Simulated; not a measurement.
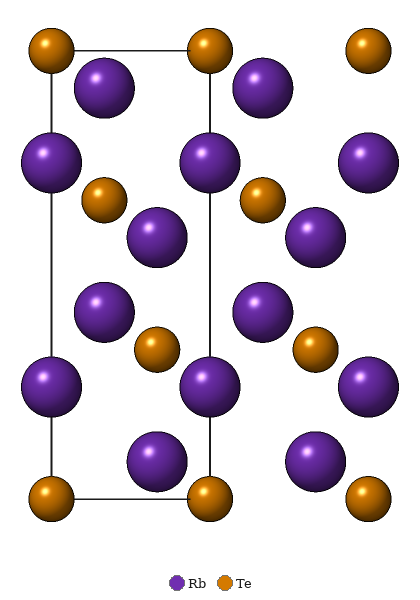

The picture looks along a close-packed row of the hexagonal mesh; [111] points upwards. Every atom sits on one of the three columns of the mesh; call them A, B, C in the order in which they first turn up. The box is the hexagonal cell of the face-centred cubic lattice. The sequence starts with the first layer at or above the cell's origin.

The compound is Rb₂Te, taken as the input geometry of an electronic-structure calculation (not necessarily at equilibrium).

> List the layers of one repeat.

Te(A) – Rb(B) – Rb(A) – Te(B) – Rb(C) – Rb(B) – Te(C) – Rb(A) – Rb(C) (nine layers in 14.83 Å).

> How are the Te layers alone stacked?

Te layers alone: ABC, the cubic close-packed type.

> Which positions between or in the Te layers do the other atoms fill?

Rb: six tetrahedral sites in each hexagonal cell.

Heights of the layers:

```csv
layer,atoms (column),height (Å),to next (Å)
1,Te(A),0.00,1.24
2,Rb(B),1.24,2.47
3,Rb(A),3.71,1.24
4,Te(B),4.94,1.24
5,Rb(C),6.18,2.47
6,Rb(B),8.65,1.24
7,Te(C),9.89,1.24
8,Rb(A),11.12,2.47
9,Rb(C),13.59,1.24
```

Run time: the PBEsol single point behind this (3 atoms in its input) took 3.6 s of wall time on one thread (processor not recorded). Command: `dft run input.yaml --threads 1 --pin off --max-ram 1228MiB --backend cpu --events-out ev --progress --plain --runs-dir out`. The program was a development build.
